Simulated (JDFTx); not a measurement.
# Run report: ZnSe, single-point calculation (part 2 of 2)

Continued. System: ZnSe (F-43m, 2 atoms in the cell). Method: Kohn-Sham DFT of a periodic cell, B3LYP, PseudoDojo-SR-PBE-0.5-standard (JDFTx 1.7.0 (patched build)); cutoff 1061.24 eV, 2×2×2 k-mesh, fermi-dirac of 0.05 eV. The structure derives from an entry of the Crystallography Open Database. The run did not end well. The settings are looser than a standard set-up, so the numbers are not reference values.

Geometry of the input (Å; fractional positions):
```
0.0000  2.8338  2.8338
2.8338  0.0000  2.8338
2.8338  2.8338  0.0000
Se 0.7500  0.7500  0.7500
Zn 0.0000  0.0000  0.0000
```

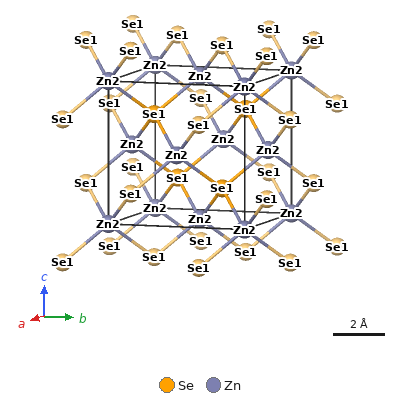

Fig. 1: The structure as given in the input (ball-and-stick view of the cell 4 times as large as that of the calculation, set on its symmetry axes, seen slightly off an axis; neighbours outside the cell are drawn fainter; atoms are numbered from 1 in the order of the input).

### Log, continued
```
	FillingsUpdate:  mu: +0.337997846  nElectrons: 36.000000
SCF: Cycle:  0   F: -316.848791605185113   dF: -2.409e-03   |Residual|: 1.029e-02   |deigs|: 5.916e-03
	FillingsUpdate:  mu: +0.337997811  nElectrons: 36.000000
SCF: Cycle:  1   F: -316.848817191156911   dF: -2.559e-05   |Residual|: 1.045e-02   |deigs|: 4.376e-05
	FillingsUpdate:  mu: +0.337997793  nElectrons: 36.000000
SCF: Cycle:  2   F: -316.848817571803977   dF: -3.806e-07   |Residual|: 1.046e-02   |deigs|: 1.395e-05
	FillingsUpdate:  mu: +0.337997790  nElectrons: 36.000000
SCF: Cycle:  3   F: -316.848823195548903   dF: -5.624e-06   |Residual|: 1.050e-02   |deigs|: 6.251e-06
	FillingsUpdate:  mu: +0.337997786  nElectrons: 36.000000
SCF: Cycle:  4   F: -316.848823000574328   dF: +1.950e-07   |Residual|: 1.050e-02   |deigs|: 3.619e-06
	FillingsUpdate:  mu: +0.337997748  nElectrons: 36.000000
SCF: Cycle:  5   F: -316.848824897126235   dF: -1.897e-06   |Residual|: 1.051e-02   |deigs|: 2.718e-06
	FillingsUpdate:  mu: +0.337997740  nElectrons: 36.000000
SCF: Cycle:  6   F: -316.848824677328651   dF: +2.198e-07   |Residual|: 1.052e-02   |deigs|: 2.049e-06
	FillingsUpdate:  mu: +0.337997770  nElectrons: 36.000000
SCF: Cycle:  7   F: -316.848825223114716   dF: -5.458e-07   |Residual|: 1.052e-02   |deigs|: 1.794e-06
	FillingsUpdate:  mu: +0.337997790  nElectrons: 36.000000
SCF: Cycle:  8   F: -316.848825116595549   dF: +1.065e-07   |Residual|: 1.052e-02   |deigs|: 1.488e-06
	FillingsUpdate:  mu: +0.337997782  nElectrons: 36.000000
SCF: Cycle:  9   F: -316.848825292349886   dF: -1.758e-07   |Residual|: 1.052e-02   |deigs|: 1.198e-06
	FillingsUpdate:  mu: +0.337674690  nElectrons: 36.000000
SCF: Cycle: 10   F: -316.848678325922606   dF: +1.470e-04   |Residual|: 8.553e-03   |deigs|: 9.456e-04
	FillingsUpdate:  mu: +0.337529163  nElectrons: 36.000000
SCF: Cycle: 11   F: -316.848552967312628   dF: +1.254e-04   |Residual|: 7.237e-03   |deigs|: 6.393e-04
	FillingsUpdate:  mu: +0.337666081  nElectrons: 36.000000
SCF: Cycle: 12   F: -316.848600052110328   dF: -4.708e-05   |Residual|: 6.692e-03   |deigs|: 2.146e-04
	FillingsUpdate:  mu: +0.337829484  nElectrons: 36.000000
SCF: Cycle: 13   F: -316.848733048406132   dF: -1.330e-04   |Residual|: 6.483e-03   |deigs|: 4.017e-04
	FillingsUpdate:  mu: +0.337897461  nElectrons: 36.000000
SCF: Cycle: 14   F: -316.848747890529694   dF: -1.484e-05   |Residual|: 6.239e-03   |deigs|: 9.969e-05
	FillingsUpdate:  mu: +0.337908733  nElectrons: 36.000000
SCF: Cycle: 15   F: -316.848673070840334   dF: +7.482e-05   |Residual|: 5.862e-03   |deigs|: 2.131e-04
	FillingsUpdate:  mu: +0.337868421  nElectrons: 36.000000
SCF: Cycle: 16   F: -316.848658694840594   dF: +1.438e-05   |Residual|: 6.054e-03   |deigs|: 4.057e-05
	FillingsUpdate:  mu: +0.337926881  nElectrons: 36.000000
SCF: Cycle: 17   F: -316.848636195046936   dF: +2.250e-05   |Residual|: 5.373e-03   |deigs|: 1.413e-04
	FillingsUpdate:  mu: +0.337928114  nElectrons: 36.000000
SCF: Cycle: 18   F: -316.848609667921153   dF: +2.653e-05   |Residual|: 5.075e-03   |deigs|: 1.347e-04
	FillingsUpdate:  mu: +0.337827301  nElectrons: 36.000000
SCF: Cycle: 19   F: -316.848427218488325   dF: +1.824e-04   |Residual|: 1.992e-03   |deigs|: 8.704e-04
	FillingsUpdate:  mu: +0.337715275  nElectrons: 36.000000
SCF: Cycle: 20   F: -316.848347233884681   dF: +7.998e-05   |Residual|: 3.849e-04   |deigs|: 3.795e-04
	FillingsUpdate:  mu: +0.337736572  nElectrons: 36.000000
SCF: Cycle: 21   F: -316.848360621411018   dF: -1.339e-05   |Residual|: 1.413e-04   |deigs|: 6.006e-05
	FillingsUpdate:  mu: +0.337744495  nElectrons: 36.000000
SCF: Cycle: 22   F: -316.848363360953442   dF: -2.740e-06   |Residual|: 5.196e-05   |deigs|: 2.889e-05
	FillingsUpdate:  mu: +0.337748170  nElectrons: 36.000000
SCF: Cycle: 23   F: -316.848366169464782   dF: -2.809e-06   |Residual|: 1.915e-05   |deigs|: 3.851e-06
	FillingsUpdate:  mu: +0.337748825  nElectrons: 36.000000
SCF: Cycle: 24   F: -316.848365957266310   dF: +2.122e-07   |Residual|: 8.339e-06   |deigs|: 2.099e-06
	FillingsUpdate:  mu: +0.337749934  nElectrons: 36.000000
SCF: Cycle: 25   F: -316.848365476697552   dF: +4.806e-07   |Residual|: 7.212e-06   |deigs|: 1.105e-06
	FillingsUpdate:  mu: +0.337749849  nElectrons: 36.000000
SCF: Cycle: 26   F: -316.848365488067373   dF: -1.137e-08   |Residual|: 5.033e-06   |deigs|: 4.708e-07
	FillingsUpdate:  mu: +0.337749931  nElectrons: 36.000000
SCF: Cycle: 27   F: -316.848365605688116   dF: -1.176e-07   |Residual|: 2.569e-06   |deigs|: 5.643e-07
	FillingsUpdate:  mu: +0.337750002  nElectrons: 36.000000
SCF: Cycle: 28   F: -316.848365645235390   dF: -3.955e-08   |Residual|: 1.023e-06   |deigs|: 2.028e-07
	FillingsUpdate:  mu: +0.337750053  nElectrons: 36.000000
SCF: Cycle: 29   F: -316.848365695053303   dF: -4.982e-08   |Residual|: 3.055e-07   |deigs|: 1.579e-07
SCF: Converged (|Delta E|<1.000000e-07 for 2 iters).

	FillingsUpdate:  mu: +0.337750053  nElectrons: 36.000000
VxxLoop: Iter:  1   F: -316.848365695053303   dF: -1.983e-03
Constructing ACE exchange operator ... done.

	FillingsUpdate:  mu: +0.337846573  nElectrons: 36.000000
SCF: Cycle:  0   F: -316.847886232500798   dF: +4.795e-04   |Residual|: 1.623e-03   |deigs|: 3.701e-04
	FillingsUpdate:  mu: +0.337846513  nElectrons: 36.000000
SCF: Cycle:  1   F: -316.847891403141773   dF: -5.171e-06   |Residual|: 1.637e-03   |deigs|: 2.162e-05
	FillingsUpdate:  mu: +0.337846478  nElectrons: 36.000000
[... 34 further cycles ...]
SCF: Cycle: 36   F: -316.847810023459999   dF: -5.025e-09   |Residual|: 9.669e-07   |deigs|: 1.202e-07
	FillingsUpdate:  mu: +0.337822390  nElectrons: 36.000000
SCF: Cycle: 37   F: -316.847810029264792   dF: -5.805e-09   |Residual|: 7.698e-07   |deigs|: 6.498e-08
SCF: Converged (|Delta E|<1.000000e-07 for 2 iters).

	FillingsUpdate:  mu: +0.337822390  nElectrons: 36.000000
VxxLoop: Iter:  2   F: -316.847810029264792   dF: +5.557e-04
Constructing ACE exchange operator ... done.

	FillingsUpdate:  mu: +0.337831738  nElectrons: 36.000000
SCF: Cycle:  0   F: -316.847724661880591   dF: +8.537e-05   |Residual|: 2.900e-04   |deigs|: 1.538e-04
	FillingsUpdate:  mu: +0.337831741  nElectrons: 36.000000
SCF: Cycle:  1   F: -316.847725531849164   dF: -8.700e-07   |Residual|: 2.908e-04   |deigs|: 1.371e-05
	FillingsUpdate:  mu: +0.337831737  nElectrons: 36.000000
[... 3 further cycles ...]
SCF: Cycle:  5   F: -316.847726629977331   dF: -7.059e-08   |Residual|: 3.022e-04   |deigs|: 4.034e-06
	FillingsUpdate:  mu: +0.337831740  nElectrons: 36.000000
SCF: Cycle:  6   F: -316.847726673233581   dF: -4.326e-08   |Residual|: 3.025e-04   |deigs|: 3.570e-06
SCF: Converged (|Delta E|<1.000000e-07 for 2 iters).

	FillingsUpdate:  mu: +0.337831740  nElectrons: 36.000000
VxxLoop: Iter:  3   F: -316.847726673233581   dF: +8.336e-05
Constructing ACE exchange operator ... done.

	FillingsUpdate:  mu: +0.337816858  nElectrons: 36.000000
SCF: Cycle:  0   F: -316.847674233657472   dF: +5.244e-05   |Residual|: 8.265e-05   |deigs|: 4.953e-05
	FillingsUpdate:  mu: +0.337835046  nElectrons: 36.000000
SCF: Cycle:  1   F: -316.847696935133285   dF: -2.270e-05   |Residual|: 3.664e-04   |deigs|: 8.729e-05
	FillingsUpdate:  mu: +0.337835051  nElectrons: 36.000000
[... 32 further cycles ...]
SCF: Cycle: 34   F: -316.847680005199493   dF: -7.057e-09   |Residual|: 5.005e-07   |deigs|: 6.952e-08
	FillingsUpdate:  mu: +0.337828351  nElectrons: 36.000000
SCF: Cycle: 35   F: -316.847680008168936   dF: -2.969e-09   |Residual|: 4.530e-07   |deigs|: 4.152e-08
SCF: Converged (|Delta E|<1.000000e-07 for 2 iters).

	FillingsUpdate:  mu: +0.337828351  nElectrons: 36.000000
VxxLoop: Iter:  4   F: -316.847680008168936   dF: +4.667e-05
Constructing ACE exchange operator ... done.

	FillingsUpdate:  mu: +0.337828855  nElectrons: 36.000000
SCF: Cycle:  0   F: -316.847689058915705   dF: -9.051e-06   |Residual|: 4.601e-06   |deigs|: 4.688e-05
	FillingsUpdate:  mu: +0.337828842  nElectrons: 36.000000
SCF: Cycle:  1   F: -316.847689061108497   dF: -2.193e-09   |Residual|: 4.564e-06   |deigs|: 3.556e-06
	FillingsUpdate:  mu: +0.337828843  nElectrons: 36.000000
[... 6 further cycles ...]
SCF: Cycle:  8   F: -316.847688279837428   dF: -1.550e-08   |Residual|: 7.207e-06   |deigs|: 1.741e-06
	FillingsUpdate:  mu: +0.337828840  nElectrons: 36.000000
SCF: Cycle:  9   F: -316.847688280698492   dF: -8.611e-10   |Residual|: 7.208e-06   |deigs|: 1.498e-06
SCF: Converged (|Delta E|<1.000000e-07 for 2 iters).

	FillingsUpdate:  mu: +0.337828840  nElectrons: 36.000000
VxxLoop: Iter:  5   F: -316.847688280698492   dF: -8.273e-06
Constructing ACE exchange operator ... done.

	FillingsUpdate:  mu: +0.337829795  nElectrons: 36.000000
SCF: Cycle:  0   F: -316.847690059451679   dF: -1.779e-06   |Residual|: 3.552e-06   |deigs|: 1.386e-05
	FillingsUpdate:  mu: +0.337829320  nElectrons: 36.000000
SCF: Cycle:  1   F: -316.847689695239069   dF: +3.642e-07   |Residual|: 3.664e-06   |deigs|: 3.769e-06
	FillingsUpdate:  mu: +0.337829630  nElectrons: 36.000000
[... 2 further cycles ...]
SCF: Cycle:  4   F: -316.847689918230401   dF: -4.840e-08   |Residual|: 1.416e-06   |deigs|: 2.687e-06
	FillingsUpdate:  mu: +0.337829593  nElectrons: 36.000000
SCF: Cycle:  5   F: -316.847689925192185   dF: -6.962e-09   |Residual|: 1.150e-06   |deigs|: 1.628e-06
SCF: Converged (|Delta E|<1.000000e-07 for 2 iters).

	FillingsUpdate:  mu: +0.337829593  nElectrons: 36.000000
VxxLoop: Iter:  6   F: -316.847689925192185   dF: -1.644e-06
Constructing ACE exchange operator ... done.

	FillingsUpdate:  mu: +0.337829489  nElectrons: 36.000000
SCF: Cycle:  0   F: -316.847689576623850   dF: +3.486e-07   |Residual|: 2.403e-07   |deigs|: 6.762e-06
	FillingsUpdate:  mu: +0.337829486  nElectrons: 36.000000
SCF: Cycle:  1   F: -316.847689569763190   dF: +6.861e-09   |Residual|: 1.527e-07   |deigs|: 2.549e-06
	FillingsUpdate:  mu: +0.337829485  nElectrons: 36.000000
[... 2 further cycles ...]
SCF: Cycle:  4   F: -316.847689562931293   dF: -9.886e-10   |Residual|: 2.002e-07   |deigs|: 1.527e-06
	FillingsUpdate:  mu: +0.337829488  nElectrons: 36.000000
SCF: Cycle:  5   F: -316.847689578393386   dF: -1.546e-08   |Residual|: 2.921e-07   |deigs|: 1.211e-06
SCF: Converged (|Delta E|<1.000000e-07 for 2 iters).

	FillingsUpdate:  mu: +0.337829488  nElectrons: 36.000000
VxxLoop: Iter:  7   F: -316.847689578393386   dF: +3.468e-07
Constructing ACE exchange operator ... done.

	FillingsUpdate:  mu: +0.337829486  nElectrons: 36.000000
SCF: Cycle:  0   F: -316.847689532721347   dF: +4.567e-08   |Residual|: 6.651e-08   |deigs|: 8.445e-06
	FillingsUpdate:  mu: +0.337829487  nElectrons: 36.000000
SCF: Cycle:  1   F: -316.847689534463598   dF: -1.742e-09   |Residual|: 7.829e-08   |deigs|: 1.693e-06
SCF: Converged (|Residual|<1.000000e-07 for 2 iters).

	FillingsUpdate:  mu: +0.337829487  nElectrons: 36.000000
VxxLoop: Iter:  8   F: -316.847689534463598   dF: +4.393e-08
Setting wave functions to eigenvectors of Hamiltonian
Converging empty states (this may take a while):
```

The B3LYP single point behind this (2 atoms in its input) was stopped at its time limit on one thread of AMD EPYC 7R43 (Zen 3). Command: `jdftx -c 1 -i ZnSe.in -o ZnSe.out`.
